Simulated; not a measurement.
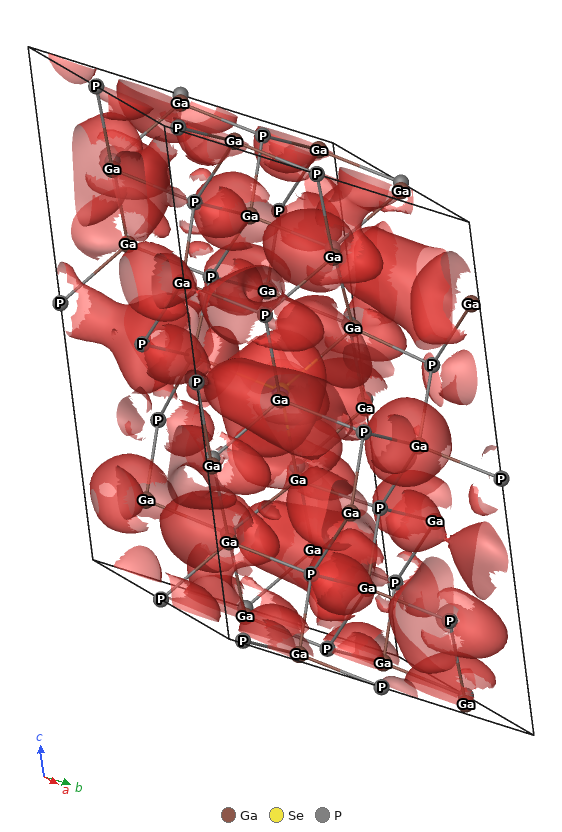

Figure 1: Se on a phosphorus site in GaP (48-site supercell, charge +1 at the neutral defect's positions). Change of density from the neutral defect, for each electron removed, positive where density is lost: red surfaces at +0.0015 and blue ones at −0.0015 1/Å³, in the supercell (defect at the centre) seen slightly off an axis (the regions close to the nuclei are left out). Cores are masked to 0.8 Å (Ga), 0.8 Å (Se) and 0.8 Å (P).

Host space group P6_3mc; k mesh 2×2×2, Gaussian smearing of 0.05 eV; spin-polarised; the charge is compensated by a uniform background, with no correction for the cell's size. The host cell comes from a database of computed structures, not from a measurement. Periodic copies of the defect are only 9.2 Å apart, so its states may overlap. The defect started at one place with small seeded moments; other sites and spin states weren't tried.

The calculation used an electronic-structure code, DFT PBE, scalar-relativistic, plane waves, PAW.

Core electrons are frozen (PAW), so the fields are smoothed inside the atomic spheres.

> Does the defect hold the charge?

The map is the change of the whole density, so it holds the host's screening as well as the carrier: under 10 % of it stands above the even share that like atoms far from the site hold, and about 10 % lies on the five atoms within 2.6 Å of the site, out of 48.
- Shares are sums over atomic cells sized by the Bader volumes.
- Neither charge state keeps a moment in this calculation; in the one with an odd electron count both spins share partly filled bands, which isn't shown to be the ground state.
- The neutral cell has no gap at its Fermi level: its highest electrons sit in a partly filled band, so moments needn't be whole; PBE's narrow gaps, its spreading of carriers and the small cell can add to this.

Run times: 2.5 min (charged defect), 9.9 s (perfect supercell) and 2.5 min (neutral defect), on 8 threads of Arm Neoverse V2 (shared host).
